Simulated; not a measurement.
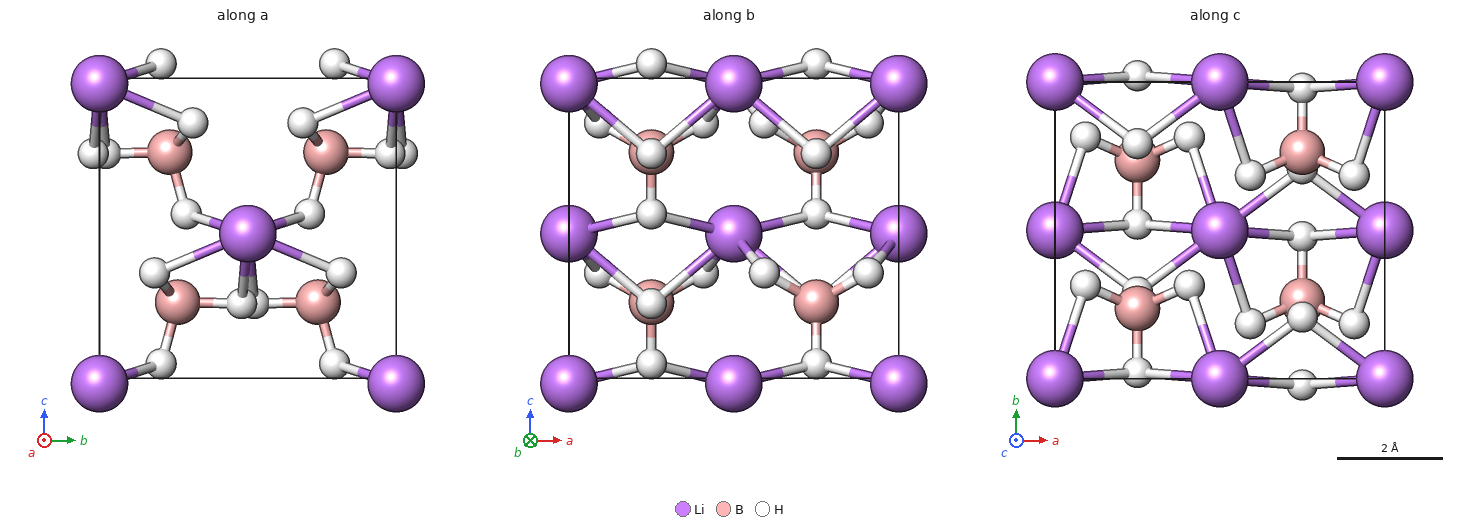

The image is a ball-and-stick drawing of a crystal, viewed along the a axis, along the b axis and along the c axis. The lines enclose the conventional unit cell; boundary atoms appear with their images.

Edges and angles: a = 6.318 Å, b = 5.685 Å, c = 5.748 Å, α = 90.00°, β = 90.00°, γ = 90.00°.

The composition is LiBH4.

Q: What kind of lattice is this?

A: Base-centred orthorhombic.

Q: What does the coordination shell of Li look like?

A: Each Li has six H at about 2.0 to 2.1 Å.

Q: Describe the connectivity.

A: The bonds build a three-dimensional framework.

The initial geometry was a structure listed in the Materials Project. Earlier steps of the study may have refined or changed the cell and positions. It was run through an electronic-structure code as a DFT input.

Cost: the PBE single point behind this (12 atoms in its input) needed 4.3 s of wall time on one thread of Intel Xeon at 2.7 GHz, with a peak memory of 0.34 GiB. The host was shared, so the time is rough. The program was a development build.
